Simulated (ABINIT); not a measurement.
Geometry relaxation of TaF₃ (part 3 of 3)

TaF₃ (Pm-3m, 4 atoms in the cell); Kohn-Sham DFT of a periodic cell, LDA, PseudoDojo NC SR LDA v0.4.1 standard, no spin polarisation (ABINIT 10.8.3); cutoff 1142.88 eV, 5×5×5 k-mesh, fermi-dirac of 0.05 eV. The structure derives from an entry of the Crystallography Open Database.

Geometry of the input (Å; fractional positions):
```
3.9012  0.0000  0.0000
0.0000  3.9012  0.0000
0.0000  0.0000  3.9012
Ta 0.0000  0.0000  0.0000
F  0.0000  0.0000  0.5000
F  0.0000  0.5000  0.0000
F  0.5000  0.0000  0.0000
```

**The program's output, continued**
```
--------------------------------------------------------------------------------

---SELF-CONSISTENT-FIELD CONVERGENCE--------------------------------------------

--- !BeginCycle
iteration_state: {dtset: 1, itime: 5, icycle: 1, }
solver: {iscf: 7, nstep: 80, nline: 4, wfoptalg: 0, }
tolerances: {tolvrs: 1.00E-12, }
...

     iter   Etot(hartree)      deltaE(h)  residm     vres2
 ETOT  1  -138.99703526307    -1.390E+02 4.282E-05 2.772E-02
 ETOT  2  -138.99703602397    -7.609E-07 6.342E-05 8.389E-03
 ETOT  3  -138.99703784338    -1.819E-06 6.502E-05 2.928E-03
 ETOT  4  -138.99703834026    -4.969E-07 9.024E-05 3.664E-04
 ETOT  5  -138.99703835605    -1.578E-08 9.374E-05 6.250E-06
 ETOT  6  -138.99703835658    -5.299E-10 1.233E-04 7.737E-08
 ETOT  7  -138.99703835656     1.353E-11 1.270E-04 2.250E-09
 ETOT  8  -138.99703835658    -1.847E-11 1.581E-04 6.191E-12
 ETOT  9  -138.99703835659    -5.599E-12 1.614E-04 1.055E-13

 At SCF step    9       vres2   =  1.05E-13 < tolvrs=  1.00E-12 =>converged.

 Cartesian components of stress tensor (hartree/bohr^3)
  sigma(1 1)= -5.08082527E-09  sigma(3 2)=  0.00000000E+00
  sigma(2 2)= -5.08082528E-09  sigma(3 1)=  0.00000000E+00
  sigma(3 3)= -5.08082527E-09  sigma(2 1)=  0.00000000E+00

--- !ResultsGS
iteration_state: {dtset: 1, itime: 5, icycle: 1, }
comment   : Summary of ground state results
lattice_vectors:
- [  7.5852793,   0.0000000,   0.0000000, ]
- [  0.0000000,   7.5852793,   0.0000000, ]
- [  0.0000000,   0.0000000,   7.5852793, ]
lattice_lengths: [   7.58528,    7.58528,    7.58528, ]
lattice_angles: [ 90.000,  90.000,  90.000, ] # degrees, (23, 13, 12)
lattice_volume:   4.3643013E+02
convergence: {deltae: -5.599E-12, res2:  1.055E-13, residm:  1.614E-04, diffor: null, }
etotal    :  -1.38997038E+02
entropy   :   0.00000000E+00
fermie    :   2.23262480E-01
cartesian_stress_tensor: # hartree/bohr^3
- [ -5.08082527E-09,   0.00000000E+00,   0.00000000E+00, ]
- [  0.00000000E+00,  -5.08082528E-09,   0.00000000E+00, ]
- [  0.00000000E+00,   0.00000000E+00,  -5.08082527E-09, ]
pressure_GPa:   1.4948E-04
xred      :
- [  0.0000E+00,   0.0000E+00,   0.0000E+00, Ta]
- [  0.0000E+00,   0.0000E+00,   5.0000E-01,  F]
- [  0.0000E+00,   5.0000E-01,   0.0000E+00,  F]
- [  5.0000E-01,   0.0000E+00,   0.0000E+00,  F]
cartesian_forces: # hartree/bohr
- [ -0.00000000E+00,  -0.00000000E+00,  -0.00000000E+00, ]
- [ -0.00000000E+00,  -0.00000000E+00,  -0.00000000E+00, ]
- [ -0.00000000E+00,  -0.00000000E+00,  -0.00000000E+00, ]
- [ -0.00000000E+00,  -0.00000000E+00,  -0.00000000E+00, ]
force_length_stats: {min:   0.00000000E+00, max:   0.00000000E+00, mean:   0.00000000E+00, }
...

 Integrated electronic density in atomic spheres:
 ------------------------------------------------
 Atom  Sphere_radius  Integrated_density
    1        2.00000          9.30423803
    2        2.00000          7.13573251
    3        2.00000          7.13573251
    4        2.00000          7.13573251

---OUTPUT-----------------------------------------------------------------------

 Cartesian coordinates (xcart) [bohr]
  0.00000000000000E+00  0.00000000000000E+00  0.00000000000000E+00
  0.00000000000000E+00  0.00000000000000E+00  3.79263963492008E+00
  0.00000000000000E+00  3.79263963492008E+00  0.00000000000000E+00
  3.79263963492008E+00  0.00000000000000E+00  0.00000000000000E+00
 Reduced coordinates (xred)
  0.00000000000000E+00  0.00000000000000E+00  0.00000000000000E+00
  0.00000000000000E+00  0.00000000000000E+00  5.00000000000000E-01
  0.00000000000000E+00  5.00000000000000E-01  0.00000000000000E+00
  5.00000000000000E-01  0.00000000000000E+00  0.00000000000000E+00
 Cartesian forces (fcart) [Ha/bohr]; max,rms= 0.00000E+00 0.00000E+00 (free atoms)
 -0.00000000000000E+00 -0.00000000000000E+00 -0.00000000000000E+00
 -0.00000000000000E+00 -0.00000000000000E+00 -0.00000000000000E+00
 -0.00000000000000E+00 -0.00000000000000E+00 -0.00000000000000E+00
 -0.00000000000000E+00 -0.00000000000000E+00 -0.00000000000000E+00
 Gradient of E wrt nuclear positions in reduced coordinates (gred)
  0.00000000000000E+00  0.00000000000000E+00  0.00000000000000E+00
  0.00000000000000E+00  0.00000000000000E+00  0.00000000000000E+00
  0.00000000000000E+00  0.00000000000000E+00  0.00000000000000E+00
  0.00000000000000E+00  0.00000000000000E+00  0.00000000000000E+00
 Scale of Primitive Cell (acell) [bohr]
  7.58527926984016E+00  7.58527926984016E+00  7.58527926984016E+00
 Real space primitive translations (rprimd) [bohr]
  7.58527926984016E+00  0.00000000000000E+00  0.00000000000000E+00
  0.00000000000000E+00  7.58527926984016E+00  0.00000000000000E+00
  0.00000000000000E+00  0.00000000000000E+00  7.58527926984016E+00
 Unitary Cell Volume (ucvol) [Bohr^3]=  4.36430129445561E+02
 Angles (23,13,12)= [degrees]
  9.00000000000000E+01  9.00000000000000E+01  9.00000000000000E+01
 Lengths [Bohr]
  7.58527926984016E+00  7.58527926984016E+00  7.58527926984016E+00
 Stress tensor in cartesian coordinates (strten) [Ha/bohr^3]
 -5.08082527439502E-09  0.00000000000000E+00  0.00000000000000E+00
  0.00000000000000E+00 -5.08082527786446E-09  0.00000000000000E+00
  0.00000000000000E+00  0.00000000000000E+00 -5.08082527439502E-09
 Total energy (etotal) [Ha]= -1.38997038356587E+02

 Difference of energy with previous step (new-old):
           Absolute (Ha)=-6.27875E-08
           Relative     =-4.51718E-10

 At Broyd/MD step   5, gradients are converged :
  max grad (force/stress) = 5.0808E-07 < tolmxf= 2.0000E-05 ha/bohr (free atoms)

================================================================================

 ----iterations are completed or convergence reached----

 Mean square residual over all n,k,spin=   76.869E-08; max=  16.142E-05
 reduced coordinates (array xred) for    4 atoms
       0.000000000000      0.000000000000      0.000000000000
       0.000000000000      0.000000000000      0.500000000000
       0.000000000000      0.500000000000      0.000000000000
       0.500000000000      0.000000000000      0.000000000000
 rms dE/dt=  0.0000E+00; max dE/dt=  0.0000E+00; dE/dt below (all hartree)
    1       0.000000000000      0.000000000000      0.000000000000
    2       0.000000000000      0.000000000000      0.000000000000
    3       0.000000000000      0.000000000000      0.000000000000
    4       0.000000000000      0.000000000000      0.000000000000

 cartesian coordinates (angstrom) at end:
    1      0.00000000000000     0.00000000000000     0.00000000000000
    2      0.00000000000000     0.00000000000000     2.00697846260562
    3      0.00000000000000     2.00697846260562     0.00000000000000
    4      2.00697846260562     0.00000000000000     0.00000000000000

 cartesian forces (hartree/bohr) at end:
    1     -0.00000000000000    -0.00000000000000    -0.00000000000000
    2     -0.00000000000000    -0.00000000000000    -0.00000000000000
    3     -0.00000000000000    -0.00000000000000    -0.00000000000000
    4     -0.00000000000000    -0.00000000000000    -0.00000000000000
 frms,max,avg= 0.0000000E+00 0.0000000E+00   0.000E+00  0.000E+00  0.000E+00 h/b

 cartesian forces (eV/Angstrom) at end:
    1     -0.00000000000000    -0.00000000000000    -0.00000000000000
    2     -0.00000000000000    -0.00000000000000    -0.00000000000000
    3     -0.00000000000000    -0.00000000000000    -0.00000000000000
    4     -0.00000000000000    -0.00000000000000    -0.00000000000000
 frms,max,avg= 0.0000000E+00 0.0000000E+00   0.000E+00  0.000E+00  0.000E+00 e/A
 length scales=  7.585279269840  7.585279269840  7.585279269840 bohr
              =  4.013956925211  4.013956925211  4.013956925211 angstroms
 Fermi (or HOMO) energy (hartree) =   0.22326   Average Vxc (hartree)=  -0.34700
 Eigenvalues (hartree) for nkpt=  10  k points:
 kpt#   1, nband= 21, wtk=  0.00800, kpt=  0.0000  0.0000  0.0000 (reduced coord)
  -2.35442   -1.12977   -1.12977   -1.12977   -0.79820   -0.78659   -0.78659   -0.13100
  -0.13100   -0.13100   -0.09228   -0.09228   -0.09228   -0.09029   -0.09029   -0.09029
   0.18581    0.18581    0.18581    0.20921    0.30399
      occupation numbers for kpt#   1
   2.00000    2.00000    2.00000    2.00000    2.00000    2.00000    2.00000    2.00000
   2.00000    2.00000    2.00000    2.00000    2.00000    2.00000    2.00000    2.00000
   2.00000    2.00000    2.00000    1.99905    0.00000
 prteigrs : prtvol=0 or 1, do not print more k-points.

--- !EnergyTerms
iteration_state     : {dtset: 1, itime: 5, icycle: 1, }
comment             : Components of total free energy in Hartree
kinetic             :  6.58606608472277E+01
hartree             :  4.76865242364582E+01
xc                  : -3.08904077014562E+01
Ewald energy        : -7.38421310828469E+01
psp_core            :  2.84276701675575E+00
local_psp           : -1.46923728160551E+02
non_local_psp       : -3.72983047265606E+00
internal            : -1.38996145317069E+02
'-kT*entropy'       : -8.93039518830401E-04
total_energy        : -1.38997038356587E+02
total_energy_eV     : -3.78230209776854E+03
band_energy         : -1.80350898623681E+01
...

 Cartesian components of stress tensor (hartree/bohr^3)
  sigma(1 1)= -5.08082527E-09  sigma(3 2)=  0.00000000E+00
  sigma(2 2)= -5.08082528E-09  sigma(3 1)=  0.00000000E+00
  sigma(3 3)= -5.08082527E-09  sigma(2 1)=  0.00000000E+00

-Cartesian components of stress tensor (GPa)         [Pressure=  1.4948E-04 GPa]
- sigma(1 1)= -1.49483040E-04  sigma(3 2)=  0.00000000E+00
- sigma(2 2)= -1.49483041E-04  sigma(3 1)=  0.00000000E+00
- sigma(3 3)= -1.49483040E-04  sigma(2 1)=  0.00000000E+00

== END DATASET(S) ==============================================================
================================================================================

 -outvars: echo values of variables after computation  --------
            acell      7.5852792698E+00  7.5852792698E+00  7.5852792698E+00 Bohr
           etotal     -1.3899703836E+02
            fcart     -0.0000000000E+00 -0.0000000000E+00 -0.0000000000E+00
                      -0.0000000000E+00 -0.0000000000E+00 -0.0000000000E+00
                      -0.0000000000E+00 -0.0000000000E+00 -0.0000000000E+00
                      -0.0000000000E+00 -0.0000000000E+00 -0.0000000000E+00
           strten     -5.0808252744E-09 -5.0808252779E-09 -5.0808252744E-09
                       0.0000000000E+00  0.0000000000E+00  0.0000000000E+00
           xangst      0.0000000000E+00  0.0000000000E+00  0.0000000000E+00
                       0.0000000000E+00  0.0000000000E+00  2.0069784626E+00
                       0.0000000000E+00  2.0069784626E+00  0.0000000000E+00
                       2.0069784626E+00  0.0000000000E+00  0.0000000000E+00
             xred      0.0000000000E+00  0.0000000000E+00  0.0000000000E+00
                       0.0000000000E+00  0.0000000000E+00  5.0000000000E-01
                       0.0000000000E+00  5.0000000000E-01  0.0000000000E+00
                       5.0000000000E-01  0.0000000000E+00  0.0000000000E+00
 Calculation completed.
```

**Trajectory as extended XYZ (Å, eV, eV/Å), 5 frames, from step=0 to step=4**
```
4
Lattice="3.9012 0.0000 0.0000 0.0000 3.9012 0.0000 0.0000 0.0000 3.9012" Properties=species:S:1:pos:R:3:forces:R:3 step=0 energy=-3782.09905
Ta    0.0000    0.0000    0.0000    0.0000   0.0000   0.0000
F     0.0000    0.0000    1.9506    0.0000   0.0000   0.0000
F     0.0000    1.9506    0.0000    0.0000   0.0000   0.0000
F     1.9506    0.0000    0.0000    0.0000   0.0000   0.0000
4
Lattice="3.9538 0.0000 0.0000 0.0000 3.9538 0.0000 0.0000 0.0000 3.9538" Properties=species:S:1:pos:R:3:forces:R:3 step=1 energy=-3782.24674
Ta    0.0000    0.0000    0.0000    0.0000   0.0000   0.0000
F     0.0000    0.0000    1.9769    0.0000   0.0000   0.0000
F     0.0000    1.9769    0.0000    0.0000   0.0000   0.0000
F     1.9769    0.0000    0.0000    0.0000   0.0000   0.0000
4
Lattice="4.0079 0.0000 0.0000 0.0000 4.0079 0.0000 0.0000 0.0000 4.0079" Properties=species:S:1:pos:R:3:forces:R:3 step=2 energy=-3782.30157
Ta    0.0000    0.0000    0.0000    0.0000   0.0000   0.0000
F     0.0000    0.0000    2.0040    0.0000   0.0000   0.0000
F     0.0000    2.0040    0.0000    0.0000   0.0000   0.0000
F     2.0040    0.0000    0.0000    0.0000   0.0000   0.0000
4
Lattice="4.0136 0.0000 0.0000 0.0000 4.0136 0.0000 0.0000 0.0000 4.0136" Properties=species:S:1:pos:R:3:forces:R:3 step=3 energy=-3782.30210
Ta    0.0000    0.0000    0.0000    0.0000   0.0000   0.0000
F     0.0000    0.0000    2.0068    0.0000   0.0000   0.0000
F     0.0000    2.0068    0.0000    0.0000   0.0000   0.0000
F     2.0068    0.0000    0.0000    0.0000   0.0000   0.0000
4
Lattice="4.0140 0.0000 0.0000 0.0000 4.0140 0.0000 0.0000 0.0000 4.0140" Properties=species:S:1:pos:R:3:forces:R:3 step=4 energy=-3782.30210
Ta    0.0000    0.0000    0.0000    0.0000   0.0000   0.0000
F     0.0000    0.0000    2.0070    0.0000   0.0000   0.0000
F     0.0000    2.0070    0.0000    0.0000   0.0000   0.0000
F     2.0070    0.0000    0.0000    0.0000   0.0000   0.0000
```

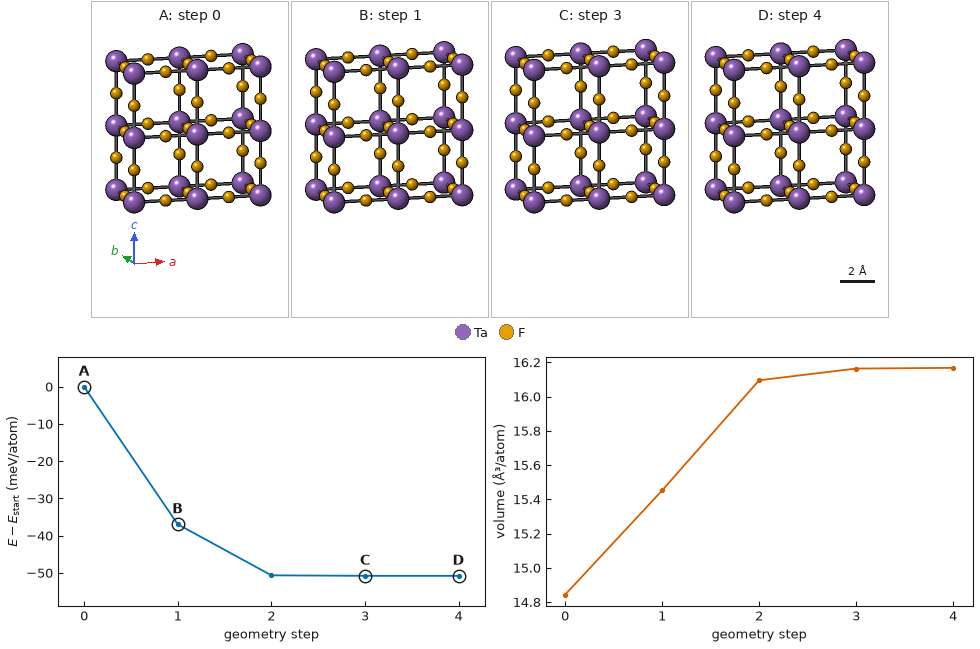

Figure 1. Frames of the relaxation (ball-and-stick view of the cell of the calculation, repeated 2 × 1 × 2, seen slightly off an axis) above the curves, on which the letters mark them (steps are counted from 0).

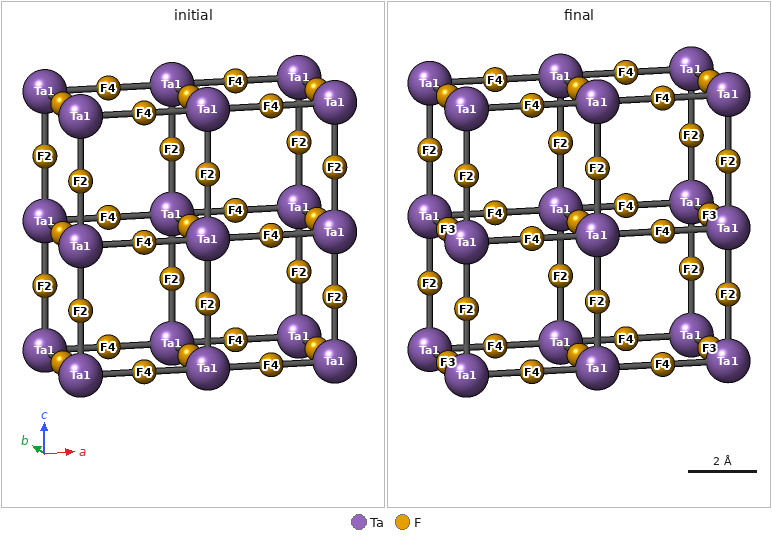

Figure 2. Before (left) and after (right) the relaxation, at one scale (ball-and-stick view of the cell of the calculation, repeated 2 × 1 × 2, seen slightly off an axis). The atoms keep their places relative to the cell (all moves are under 0.005 Å). The volume changes by +8.9 %, with a = b = c 3.901 → 4.014 Å (+2.9 %). Among the contacts that change: Ta1–F2 1.951 → 2.007 Å. The space group stays Pm-3m (No. 221). After 4 geometry steps the energy has fallen by 50.8 meV per atom. All forces vanish by symmetry, so only the cell relaxes. (Atoms are counted from 1 in the order of the input.)

**Results in brief**

```tsv
quantity	value
outcome	converged
space group (tolerance 0.01 Å)	Pm-3m (221)
electrons treated	34
free energy	−3782.3021 eV
Fermi energy	6.075 eV
gap on the k-point mesh	none (metallic)
pressure	0.00 GPa
final volume	64.67 Å³
largest force (length of the vector) at the end	under 0.001 eV/Å
final cell	a = 4.014 Å, b = 4.014 Å, c = 4.014 Å, α = 90.00°, β = 90.00°, γ = 90.00°
hardware	1 thread of Arm Neoverse V1, 24 GiB of memory available, shared host
wall time	4.8 min
peak memory	0.1 GiB
```

**Remarks**

Spin–orbit coupling is left out, which matters for Ta.
